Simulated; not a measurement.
The calculation's input:

```
crystal:
  lattice:
    - [-2.62333646, 4.776753505, 4.441674725]
    - [2.62333646, -4.776753505, 4.441674725]
    - [2.62333646, 4.776753505, -4.441674725]
  atoms:
    - { symbol: Si, position: [0.26034098, 0.84494489, 0.41539609] }
    - { symbol: Si, position: [0.0704512, 0.15505511, 0.91539609] }
    - { symbol: Si, position: [0.73965902, 0.15505511, 0.58460391] }
    - { symbol: Si, position: [0.9295488, 0.84494489, 0.08460391] }
    - { symbol: O, position: [0.5, 0.0, 0.5] }
    - { symbol: O, position: [0.0, 0.0, 0.0] }
    - { symbol: O, position: [0.79317541, 0.0, 0.29317541] }
    - { symbol: O, position: [0.20682459, 0.5, 0.20682459] }
    - { symbol: O, position: [0.20682459, 0.0, 0.70682459] }
    - { symbol: O, position: [0.79317541, 0.5, 0.79317541] }
    - { symbol: O, position: [0.86931113, 0.11931113, 0.75] }
    - { symbol: O, position: [0.13068887, 0.88068887, 0.25] }
hamiltonian:
  xc: pbe
  pseudopotentials: { kind: paw }
kpoints:
  mp_grid: { grid: [6, 6, 6] }
scf:
  occupations: { method: fermi_dirac, width: 0.05 }
basis:
  ecutwfc: "300 eV"
output:
  forces: true
  stress: true
  eigenvalues: true
  write_density: true
  write_potential: true
  elf: true
  volumetric_format: npy
```

Run with:

```sh
dft run input.yaml --threads 4 --pin off --max-ram 11264MiB --backend cpu --events-out ev --progress --plain --runs-dir out
```

Below, planes, directions and counts refer to the conventional cell (a = 5.25 Å, b = 9.55 Å, c = 8.88 Å, α = 90.00°, β = 90.00°, γ = 90.00°).

Space group Imma; a cell that goes back to a database of computed crystals (as listed there, or changed since), not necessarily the ambient phase; not relaxed (largest force 0.3 eV/Å); computed pressure about 3 GPa in this cell; the program warned that the cutoff is below the recommended one.

Method: Kohn-Sham DFT of a periodic cell, PBE, built-in PAW.

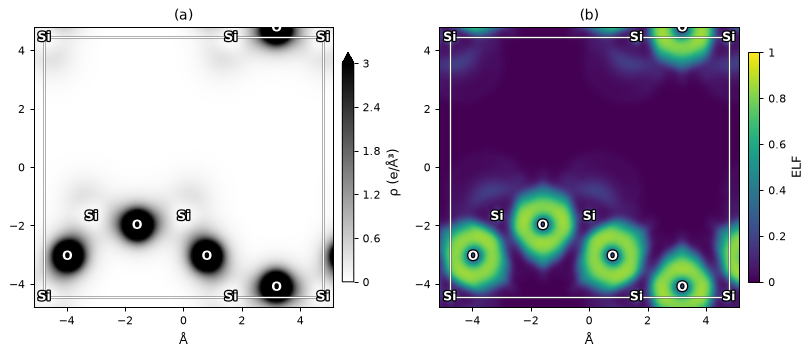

SiO₂. (a) valence charge density (pseudo); (b) ELF on the (100) plane of the conventional cell.

Core electrons are frozen (PAW), and the valence fields are smoothed inside the atomic spheres.

Read the bonding off the picture.

Atoms in the plane: Si and O.
Si–O (1.60 Å): the density is about 1.3 e/Å³ at the midpoint; the ELF peaks at about 0.85 between the atoms (a short, strongly polar bond).
The density dies away to nearly zero in the voids.
The ELF also peaks beside O, away from the bonds: lone-pair regions.

Does the calculation give a band gap?

It is gapped, with a Kohn–Sham gap of 5.5 eV on the k-point mesh (the band edges may lie off the mesh, which would make the gap smaller).

The PBE single point behind this (12 atoms in its input) took 11 s of wall time on 4 threads of Arm Neoverse N1, with a peak memory of 0.57 GiB. The host was shared, so the time is rough. The program was a development build.
